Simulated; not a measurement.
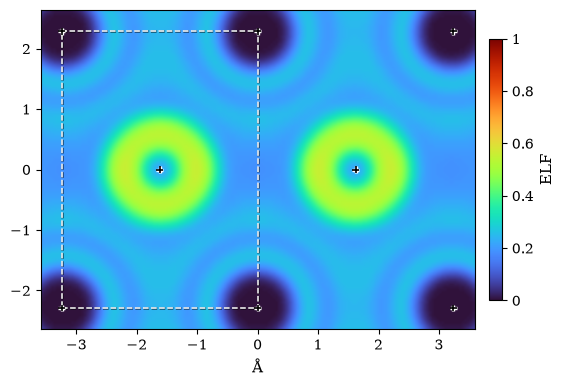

The ELF on a plane through atoms (crosses mark nuclei in the plane).

Level of theory: DFT, LDA, PAW with the program's default frozen-core files, scalar-relativistic.

Candidates:
A. KLuS₂, a = 3.94 Å, b = 3.94 Å, c = 21.89 Å, α = 90.00°, β = 90.00°, γ = 120.00°. Space group R-3m; a cell that goes back to a database of computed crystals (as listed there, or changed since), not necessarily the ambient phase; computed pressure about −3 GPa in this cell.
B. InPd, a = 3.24 Å, b = 3.24 Å, c = 3.24 Å, α = 90.00°, β = 90.00°, γ = 90.00°. Space group Pm-3m; a cell that goes back to a database of computed crystals (as listed there, or changed since), not necessarily the ambient phase; computed pressure about −3 GPa in this cell; computed without spin polarisation.
C. Au, a = 4.17 Å, b = 4.17 Å, c = 4.17 Å, α = 90.00°, β = 90.00°, γ = 90.00°. Space group Fm-3m; a cell that goes back to a database of computed crystals (as listed there, or changed since), not necessarily the ambient phase; computed pressure about −14 GPa in this cell; computed without spin polarisation.

Which candidate gave the map?

Candidate B: InPd on the (110) plane of the conventional cell, which holds In and Pd. In–Pd (2.80 Å): the ELF is about 0.25 at the midpoint (no shared electron pair shows on this line).

Cost: 3 timed runs behind this took 4.9 to 36 s of wall time each, on one thread of Arm Neoverse V2 or Intel Xeon Platinum 8259CL (Skylake/Cascade Lake). Launch command of the longest: `dft run input.yaml --threads 1 --pin off --max-ram 4096MiB --backend cpu --events-out ev --progress --plain --runs-dir out`. The hosts were shared, and the program was a development build.
